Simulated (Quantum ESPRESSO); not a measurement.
**Run report: TiMo, geometry relaxation**

The run: geometry relaxation of TiMo (P2/m, 2 atoms in the cell). Method and program: Kohn-Sham DFT of a periodic cell, PBEsol, GBRV 1.5 PBEsol, no spin polarisation (Quantum ESPRESSO 7.5).

The structure derives from a Materials Project entry.

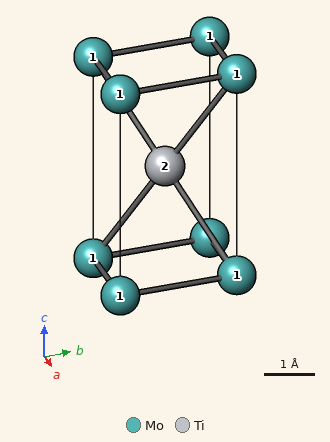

Figure 1. The structure as given in the input (ball-and-stick view of the cell of the calculation, seen slightly off an axis; atoms are numbered from 1 in the order of the input). Near neighbours in the crystal (not all of them lie inside the picture): Mo has 4 Mo at 2.82 to 2.87 Å and 4 Ti at 2.66 Å; Ti has 4 Mo at 2.66 Å and 4 Ti at 2.82 to 2.87 Å.

The input
```
&CONTROL
  calculation = 'relax'
  prefix = 'pwscf'
  outdir = './tmp'
  pseudo_dir = './pseudo'
  tprnfor = .true.
  tstress = .true.
  disk_io = 'low'
  nstep = 40
  forc_conv_thr = 0.0004
  etot_conv_thr = 1d-05
/
&SYSTEM
  ibrav = 0
  nat = 2
  ntyp = 2
  ecutwfc = 45
  ecutrho = 360
  nbnd = 20
  occupations = 'smearing'
  smearing = 'fd'
  degauss = 0.00367493
/
&ELECTRONS
  conv_thr = 4d-10
  electron_maxstep = 120
  mixing_beta = 0.5
/
&IONS
  ion_dynamics = 'bfgs'
/
ATOMIC_SPECIES
Mo    95.9500 mo_pbesol_v1.uspp.F.UPF
Ti    47.8670 ti_pbesol_v1.4.uspp.F.UPF
CELL_PARAMETERS angstrom
   1.6171762284   -2.3763585648    0.0000000000
   1.5699677716    2.3444871248    0.0000000000
   0.0000000000    0.0000000000    4.2507215034
ATOMIC_POSITIONS crystal
Mo     0.0000000000    0.0000000000    0.0000000000
Ti     0.5000000000    0.5000000000    0.5000000000
K_POINTS automatic
8 8 5 0 0 0
```

Machine: 2 threads of Intel Xeon @ 2.50GHz (Skylake/Cascade Lake), 32 GiB of memory available, shared host.

Launch command:
```bash
OMP_NUM_THREADS=1 mpirun -n 2 pw.x -nk 2 -in pw.in > pw.out
```

Output
```
This program is part of the open-source Quantum ESPRESSO suite
     for quantum simulation of materials; please cite
         "P. Giannozzi et al., J. Phys.:Condens. Matter 21 395502 (2009);
         "P. Giannozzi et al., J. Phys.:Condens. Matter 29 465901 (2017);
         "P. Giannozzi et al., J. Chem. Phys. 152 154105 (2020);
          URL
     in publications or presentations arising from this work. More details at

     Message from routine setup:
     using ibrav=0 with symmetry is DISCOURAGED, use correct ibrav instead

     K-points division:     npool     =       2
     Subspace diagonalization in iterative solution of the eigenvalue problem:
     a serial algorithm will be used

     G-vector sticks info
     --------------------
     sticks:   dense  smooth     PW     G-vecs:    dense   smooth      PW
     Sum         773     385    129                24869     8827    1715

     Using Slab Decomposition

     bravais-lattice index     =            0
     lattice parameter (alat)  =       5.4319  a.u.
     unit-cell volume          =     215.7781 (a.u.)^3
     number of atoms/cell      =            2
     number of atomic types    =            2
     number of electrons       =        26.00
     number of Kohn-Sham states=           20
     kinetic-energy cutoff     =      45.0000  Ry
     charge density cutoff     =     360.0000  Ry
     scf convergence threshold =      4.0E-10
     mixing beta               =       0.5000
     number of iterations used =            8  plain     mixing
     energy convergence thresh.=      1.0E-05
     force convergence thresh. =      4.0E-04
     Exchange-correlation= SLA  PW   PSX  PSC
                           (   1   4  10   8   0   0   0)
     nstep                     =           40

     celldm(1)=   5.431883  celldm(2)=   0.000000  celldm(3)=   0.000000
     celldm(4)=   0.000000  celldm(5)=   0.000000  celldm(6)=   0.000000

     crystal axes: (cart. coord. in units of alat)
               a(1) = (   0.562608  -0.826724   0.000000 )
               a(2) = (   0.546184   0.815636   0.000000 )
               a(3) = (   0.000000   0.000000   1.478806 )

     reciprocal axes: (cart. coord. in units 2 pi/alat)
               b(1) = (  0.895883 -0.599921  0.000000 )
               b(2) = (  0.908062  0.617961 -0.000000 )
               b(3) = ( -0.000000  0.000000  0.676221 )

     PseudoPot. # 1 for Mo read from file:
     mo_pbesol_v1.uspp.F.UPF
     Pseudo is Ultrasoft + core correction, Zval = 14.0
     Generated by new atomic code, or converted to UPF format
     Using radial grid of  889 points,  6 beta functions with:
                l(1) =   0
                l(2) =   0
                l(3) =   1
                l(4) =   1
                l(5) =   2
                l(6) =   2
     Q(r) pseudized with  6 coefficients,  rinner =    1.000   1.000   1.000
                                                       1.000   1.000

     PseudoPot. # 2 for Ti read from file:
     ti_pbesol_v1.4.uspp.F.UPF
     Pseudo is Ultrasoft + core correction, Zval = 12.0
     Generated by new atomic code, or converted to UPF format
     Using radial grid of  851 points,  6 beta functions with:
                l(1) =   0
                l(2) =   0
                l(3) =   1
                l(4) =   1
                l(5) =   2
                l(6) =   2
     Q(r) pseudized with  6 coefficients,  rinner =    1.000   1.000   1.000
                                                       1.000   1.000

     atomic species   valence    mass     pseudopotential
     Mo               14.00    95.95000     Mo( 1.00)
     Ti               12.00    47.86700     Ti( 1.00)

      4 Sym. Ops., with inversion, found

   Cartesian axes

     site n.     atom                  positions (alat units)
         1        Mo     tau(   1) = (   0.0000000   0.0000000   0.0000000  )
         2        Ti     tau(   2) = (   0.5543961  -0.0055440   0.7394029  )

     number of k points=   102  Fermi-Dirac smearing, width (Ry)=  0.0037

     Number of k-points >= 100: set verbosity='high' to print them.

     Dense  grid:    24869 G-vectors     FFT dimensions: (  36,  36,  50)

     Smooth grid:     8827 G-vectors     FFT dimensions: (  24,  24,  36)

     Check: negative core charge=   -0.000011

     Initial potential from superposition of free atoms

     starting charge      24.9990, renormalised to      26.0000

     negative rho (up, down):  7.078E-04 0.000E+00
     Starting wfcs are   23 randomized atomic wfcs

     Self-consistent Calculation

     iteration #  1     ecut=    45.00 Ry     beta= 0.50
     Davidson diagonalization with overlap
     ethr =  1.00E-02,  avg # of iterations =  2.9

     negative rho (up, down):  5.181E-04 0.000E+00

     total energy              =    -256.31899178 Ry
     estimated scf accuracy    <       3.73966318 Ry

     iteration #  2     ecut=    45.00 Ry     beta= 0.50
     Davidson diagonalization with overlap
     ethr =  1.00E-02,  avg # of iterations =  2.9

     negative rho (up, down):  4.822E-04 0.000E+00

     total energy              =    -257.71667502 Ry
     estimated scf accuracy    <      13.72251033 Ry

     iteration #  3     ecut=    45.00 Ry     beta= 0.50
     Davidson diagonalization with overlap
     ethr =  1.00E-02,  avg # of iterations =  2.2

     negative rho (up, down):  4.813E-04 0.000E+00

     total energy              =    -258.69338777 Ry
     estimated scf accuracy    <       1.45069035 Ry

     iteration #  4     ecut=    45.00 Ry     beta= 0.50
     Davidson diagonalization with overlap
     ethr =  5.58E-03,  avg # of iterations =  1.0

     negative rho (up, down):  4.710E-04 0.000E+00

     total energy              =    -258.72863131 Ry
     estimated scf accuracy    <       1.41192359 Ry

     iteration #  5     ecut=    45.00 Ry     beta= 0.50
     Davidson diagonalization with overlap
     ethr =  5.43E-03,  avg # of iterations =  1.1

     negative rho (up, down):  6.212E-04 0.000E+00

     total energy              =    -258.39476259 Ry
     estimated scf accuracy    <       1.59272152 Ry

     iteration #  6     ecut=    45.00 Ry     beta= 0.50
     Davidson diagonalization with overlap
     ethr =  5.43E-03,  avg # of iterations =  1.4

     negative rho (up, down):  6.872E-04 0.000E+00

     total energy              =    -258.51495020 Ry
     estimated scf accuracy    <       0.08924583 Ry

     iteration #  7     ecut=    45.00 Ry     beta= 0.50
     Davidson diagonalization with overlap
     ethr =  3.43E-04,  avg # of iterations =  3.3

     negative rho (up, down):  5.982E-04 0.000E+00

     total energy              =    -258.50086836 Ry
     estimated scf accuracy    <       1.50550852 Ry

     iteration #  8     ecut=    45.00 Ry     beta= 0.50
     Davidson diagonalization with overlap
     ethr =  3.43E-04,  avg # of iterations =  1.9

     negative rho (up, down):  5.818E-04 0.000E+00

     total energy              =    -258.51561250 Ry
     estimated scf accuracy    <       0.32544270 Ry

     iteration #  9     ecut=    45.00 Ry     beta= 0.50
     Davidson diagonalization with overlap
     ethr =  3.43E-04,  avg # of iterations =  1.0

     negative rho (up, down):  5.924E-04 0.000E+00

     total energy              =    -258.51905830 Ry
     estimated scf accuracy    <       0.16179320 Ry

     iteration # 10     ecut=    45.00 Ry     beta= 0.50
     Davidson diagonalization with overlap
     ethr =  3.43E-04,  avg # of iterations =  1.0

     negative rho (up, down):  5.802E-04 0.000E+00

     total energy              =    -258.51006627 Ry
     estimated scf accuracy    <       0.19241344 Ry

     iteration # 11     ecut=    45.00 Ry     beta= 0.50
     Davidson diagonalization with overlap
     ethr =  3.43E-04,  avg # of iterations =  1.0

     negative rho (up, down):  5.684E-04 0.000E+00

     total energy              =    -258.49975647 Ry
     estimated scf accuracy    <       0.12446069 Ry

     iteration # 12     ecut=    45.00 Ry     beta= 0.50
     Davidson diagonalization with overlap
     ethr =  3.43E-04,  avg # of iterations =  1.0

     negative rho (up, down):  5.538E-04 0.000E+00

     total energy              =    -258.49526121 Ry
     estimated scf accuracy    <       0.04235543 Ry

     iteration # 13     ecut=    45.00 Ry     beta= 0.50
     Davidson diagonalization with overlap
     ethr =  1.63E-04,  avg # of iterations =  1.0

     negative rho (up, down):  5.454E-04 0.000E+00

     total energy              =    -258.49712423 Ry
     estimated scf accuracy    <       0.00359803 Ry

     iteration # 14     ecut=    45.00 Ry     beta= 0.50
     Davidson diagonalization with overlap
     ethr =  1.38E-05,  avg # of iterations =  2.0

     negative rho (up, down):  5.428E-04 0.000E+00

     total energy              =    -258.49735849 Ry
     estimated scf accuracy    <       0.00025350 Ry

     iteration # 15     ecut=    45.00 Ry     beta= 0.50
     Davidson diagonalization with overlap
     ethr =  9.75E-07,  avg # of iterations =  2.5

     negative rho (up, down):  5.413E-04 0.000E+00

     total energy              =    -258.49737534 Ry
     estimated scf accuracy    <       0.00001712 Ry

     iteration # 16     ecut=    45.00 Ry     beta= 0.50
     Davidson diagonalization with overlap
     ethr =  6.59E-08,  avg # of iterations =  2.2

     negative rho (up, down):  5.409E-04 0.000E+00

     total energy              =    -258.49737716 Ry
     estimated scf accuracy    <       0.00000338 Ry

     iteration # 17     ecut=    45.00 Ry     beta= 0.50
     Davidson diagonalization with overlap
     ethr =  1.30E-08,  avg # of iterations =  1.9

     negative rho (up, down):  5.408E-04 0.000E+00

     total energy              =    -258.49737740 Ry
     estimated scf accuracy    <       0.00000030 Ry

     iteration # 18     ecut=    45.00 Ry     beta= 0.50
     Davidson diagonalization with overlap
     ethr =  1.16E-09,  avg # of iterations =  2.0

     negative rho (up, down):  5.408E-04 0.000E+00

     total energy              =    -258.49737741 Ry
     estimated scf accuracy    <       0.00000010 Ry

     iteration # 19     ecut=    45.00 Ry     beta= 0.50
     Davidson diagonalization with overlap
     ethr =  3.90E-10,  avg # of iterations =  1.1

     negative rho (up, down):  5.408E-04 0.000E+00

     total energy              =    -258.49737740 Ry
     estimated scf accuracy    <       0.00000005 Ry

     iteration # 20     ecut=    45.00 Ry     beta= 0.50
     Davidson diagonalization with overlap
     ethr =  1.99E-10,  avg # of iterations =  1.8

     negative rho (up, down):  5.408E-04 0.000E+00

     total energy              =    -258.49737740 Ry
     estimated scf accuracy    <          7.3E-09 Ry

     iteration # 21     ecut=    45.00 Ry     beta= 0.50
     Davidson diagonalization with overlap
     ethr =  2.81E-11,  avg # of iterations =  2.0

     negative rho (up, down):  5.408E-04 0.000E+00

     total energy              =    -258.49737740 Ry
     estimated scf accuracy    <          4.8E-10 Ry

     iteration # 22     ecut=    45.00 Ry     beta= 0.50
     Davidson diagonalization with overlap
     ethr =  1.86E-12,  avg # of iterations =  2.0

     negative rho (up, down):  5.407E-04 0.000E+00

     End of self-consistent calculation

     Number of k-points >= 100: set verbosity='high' to print the bands.

     the Fermi energy is    17.2409 ev

!    total energy              =    -258.49737740 Ry
     estimated scf accuracy    <          9.9E-12 Ry
     smearing contrib. (-TS)   =      -0.00149640 Ry
     internal energy E=F+TS    =    -258.49588100 Ry

     The total energy is F=E-TS. E is the sum of the following terms:
     one-electron contribution =     -57.55831446 Ry
     hartree contribution      =      41.60485996 Ry
     xc contribution           =     -37.13792198 Ry
     ewald contribution        =    -205.40450453 Ry

     convergence has been achieved in  22 iterations

     negative rho (up, down):  5.407E-04 0.000E+00

     Forces acting on atoms (cartesian axes, Ry/au):

     atom    1 type  1   force =     0.00000000    0.00000000    0.00000000
     atom    2 type  2   force =     0.00000000    0.00000000    0.00000000

     Total force =     0.000000     Total SCF correction =     0.000000

     Computing stress (Cartesian axis) and pressure

     negative rho (up, down):  5.407E-04 0.000E+00
          total   stress  (Ry/bohr**3)                   (kbar)     P=      -71.86
  -0.00057278   0.00007042   0.00000000          -84.26       10.36        0.00
   0.00007042  -0.00049262   0.00000000           10.36      -72.47        0.00
   0.00000000   0.00000000  -0.00040005            0.00        0.00      -58.85

     BFGS Geometry Optimization
     Energy error            =      0.0E+00 Ry
     Gradient error          =      0.0E+00 Ry/Bohr

     bfgs converged in   1 scf cycles and   0 bfgs steps
     (criteria: energy <  1.0E-05 Ry, force <  4.0E-04 Ry/Bohr)

     End of BFGS Geometry Optimization

     Final energy             =    -258.4973773999 Ry
Begin final coordinates

ATOMIC_POSITIONS (crystal)
Mo               0.0000000000        0.0000000000        0.0000000000
Ti               0.5000000000        0.5000000000        0.5000000000
End final coordinates

=------------------------------------------------------------------------------=
   JOB DONE.
=------------------------------------------------------------------------------=
```

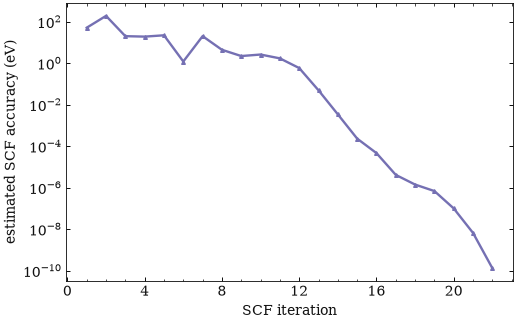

Figure 2. Convergence of the self-consistent field: estimated SCF accuracy against the iteration. The field takes 22 iterations in all.

Summary

```csv
quantity,value
outcome,converged
space group (tolerance 0.01 Å),P2/m (10)
electrons treated,26
free energy,−3517.0360 eV
Fermi energy,17.241 eV
gap on the k-point mesh,none (metallic)
pressure,−7.19 GPa
final volume,31.98 Å³
largest force (length of the vector),under 0.001 eV/Å
wall time,38 s (CPU time 77 s)
peak memory,0.22 GiB
```

Remarks

Notes on the run: negative rho. The cell is under a tension of 7.2 GPa at this level, so it is not at its volume of zero pressure.
